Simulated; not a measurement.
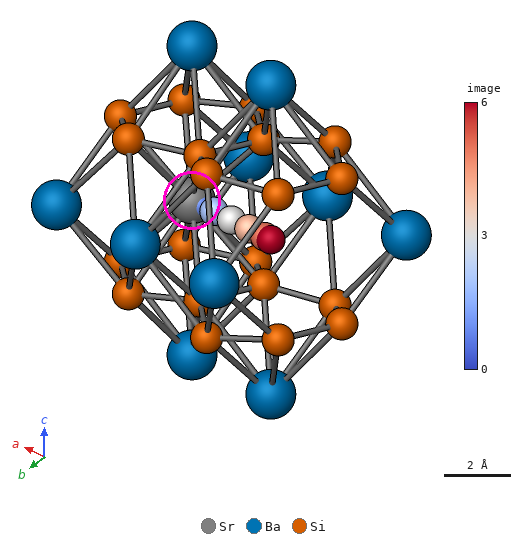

NEB run on a defect cell of composition Ba6SrSi16 (23 atoms in the cell). Images are numbered from 0 (start) to 6 (end). The start is drawn whole; smaller spheres mark the moving atoms (Sr) in the later images, joined by lines and coloured by the number of the image. A ball-and-stick model of the atoms within 5.7 Å of the middle of the path, seen from a free direction. The moving atom is ringed, with any periodic copies. Bonds to atoms that aren't drawn are left out.

Computed with DFT PBE, scalar-relativistic, plane waves, PAW. Settings: plane-wave cutoff 420 eV; k-point mesh 3 × 3 × 2; Gaussian smearing 0.1 eV; 5 movable images; climbing image.

### Describe the path and its energy.

The Sr atom travels furthest, 4.17 Å from end to end, along −a, on a straight line. At the highest image its nearest neighbour (Si) is 3.12 Å away, against 3.39 Å at the start, and the surrounding atoms stand up to 0.49 Å off the mean of their end positions. The two ends have the same energy, and the highest point, image 3, lies 1.26 eV above the start. The band converged in 8 iterations, with a climbing image at the top.

Limits of the set-up: the periodic images lie only 8.3 Å apart, so the values are limited by the cell's size.

The run took 21 min on 4 threads of Arm Neoverse V1 (shared host), peak memory 3.7 GiB.
